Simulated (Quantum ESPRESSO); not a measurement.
# Energy of CdS along an even scaling of the cell

System: CdS (P6₃mc, 4 atoms in the cell).
Method: Kohn-Sham DFT of a periodic cell, r2SCAN, SG15 PBE 1.2, no spin polarisation (Quantum ESPRESSO 7.5).

The 7 runs differ only in the geometry, by an even scaling of the cell at fixed fractional positions. The structure derives from an entry of the Crystallography Open Database.

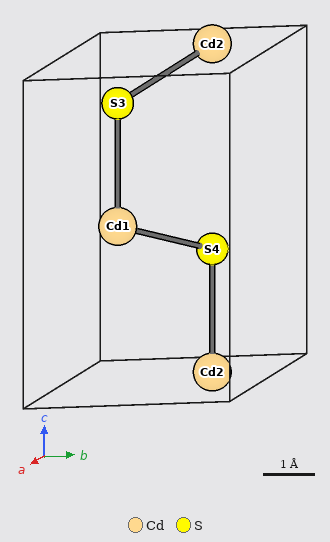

Figure 1. The structure of run 4 (ball-and-stick view of the cell of the calculation, seen slightly off an axis; atoms are numbered from 1 in the order of the input). An atom can appear more than once, as a periodic image.

**Input of run 4**
```
&CONTROL
  calculation = 'scf'
  prefix = 'pwscf'
  outdir = './tmp'
  pseudo_dir = './pseudo'
  tstress = .true.
  disk_io = 'nowf'
/
&SYSTEM
  ibrav = 0
  nat = 4
  ntyp = 2
  ecutwfc = 70
  nbnd = 36
  input_dft = 'r2scan'
  occupations = 'smearing'
  smearing = 'fd'
  degauss = 0.00367493
  nosym = .true.
  nr1 = 48
  nr2 = 48
  nr3 = 72
/
&ELECTRONS
  conv_thr = 1d-08
  electron_maxstep = 120
  mixing_beta = 0.5
/
ATOMIC_SPECIES
Cd   112.4140 Cd_ONCV_PBE-1.2.upf
S     32.0600 S_ONCV_PBE-1.2.upf
CELL_PARAMETERS angstrom
   4.1500000000    0.0000000000    0.0000000000
  -2.0750000000    3.5940054257    0.0000000000
   0.0000000000    0.0000000000    6.7370000000
ATOMIC_POSITIONS crystal
Cd     0.6666666667    0.3333333333    0.5000000000
Cd     0.3333333333    0.6666666667    0.0000000000
S      0.6666666667    0.3333333333    0.8750000000
S      0.3333333333    0.6666666667    0.3750000000
K_POINTS automatic
3 3 2 0 0 0
```

Command:
```bash
OMP_NUM_THREADS=1 mpirun -n 4 pw.x -in pw.in > pw.out
```

Run 3 differs from it as follows:
```diff
-   4.1500000000    0.0000000000    0.0000000000
-  -2.0750000000    3.5940054257    0.0000000000
-   0.0000000000    0.0000000000    6.7370000000
+   4.1221468118    0.0000000000    0.0000000000
+  -2.0610734059    3.5698838571    0.0000000000
+   0.0000000000    0.0000000000    6.6917838725
```

**Results, with one run withheld**

```csv
run,volume per atom (Å³),"free energy per atom, from the lowest run given (meV)",pressure (GPa),gap on the mesh (eV)
1,23.614,30.25,5.49,1.63
2,24.116,15.63,3.80,1.58
3,24.618,?,?,?
4,25.121,1.00,0.92,1.48
5,25.623,0.00,−0.31,1.43
6,26.126,2.65,−1.41,1.38
7,26.628,8.55,−2.39,1.33
```

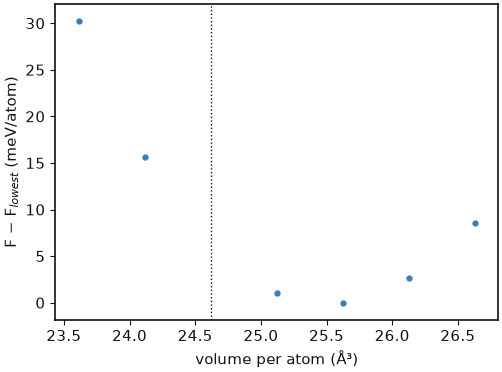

Figure 2. Free energy per atom of the runs given; the dotted line marks run 3.

What should run 3 give?

A cubic polynomial in V^(−2/3) (the Birch–Murnaghan form), fitted to the 6 runs given, misses them by under 0.01 meV per atom. With x = V^(−2/3) − 0.11644 Å⁻², it reads F = 0.7401 + 1660.1 x + 8.1751e+05 x² + 1.8682e+06 x³ (meV per atom). At run 3 it gives 6.06 meV per atom, and the run itself gives 6.06. The slope of the fit gives a pressure −dF/dV of 2.31 GPa there, and the run prints 2.29 GPa. The fit has its minimum at 25.502 Å³ per atom, where V d²F/dV² gives 60.4 GPa. Cell shape and fractional positions are held, so this is the stiffness under even scaling; the relaxed bulk modulus wasn't computed. The gap on the mesh goes, without turning, from 1.63 eV in run 1 to 1.33 eV in run 7; run 3 has 1.53 eV. These are gaps of this functional on this mesh, which can miss the band edges; they aren't the measured gap.

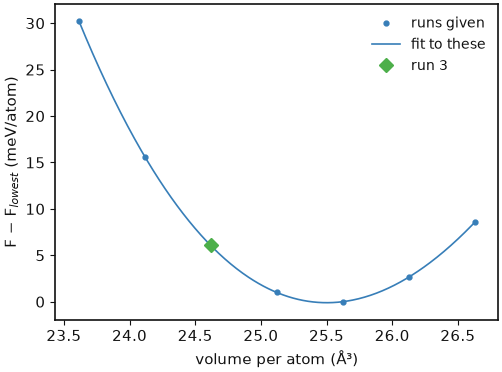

Figure 3. The fit and the withheld run.

**Some lines of the output (run 3)**
```
[...]
     total energy              =    -662.83072110 Ry
     total energy              =    -662.84696118 Ry
     total energy              =    -662.84863225 Ry
     total energy              =    -662.84888781 Ry
     total energy              =    -662.84889672 Ry
     total energy              =    -662.84889750 Ry
     total energy              =    -662.84889811 Ry
     total energy              =    -662.84889819 Ry
     total energy              =    -662.84889820 Ry
     the Fermi energy is     8.3894 ev
!    total energy              =    -662.84889820 Ry
     The total energy is F=E-TS. E is the sum of the following terms:
     Computing stress (Cartesian axis) and pressure
          total   stress  (Ry/bohr**3)                   (kbar)     P=       22.86
```

Notes: Further notes kept with the run: potentials made for another functional. Points of doubt noted for this run: coarse mesh; potentials made for another functional.

Time and hardware: 7 timed runs behind this (r2SCAN single point; inputs of 4 atoms) took 21 to 23 s of wall time each (median 21 s), on 4 MPI ranks of Intel Xeon 6975P-C (Granite Rapids). The hosts were shared, so the times are rough.
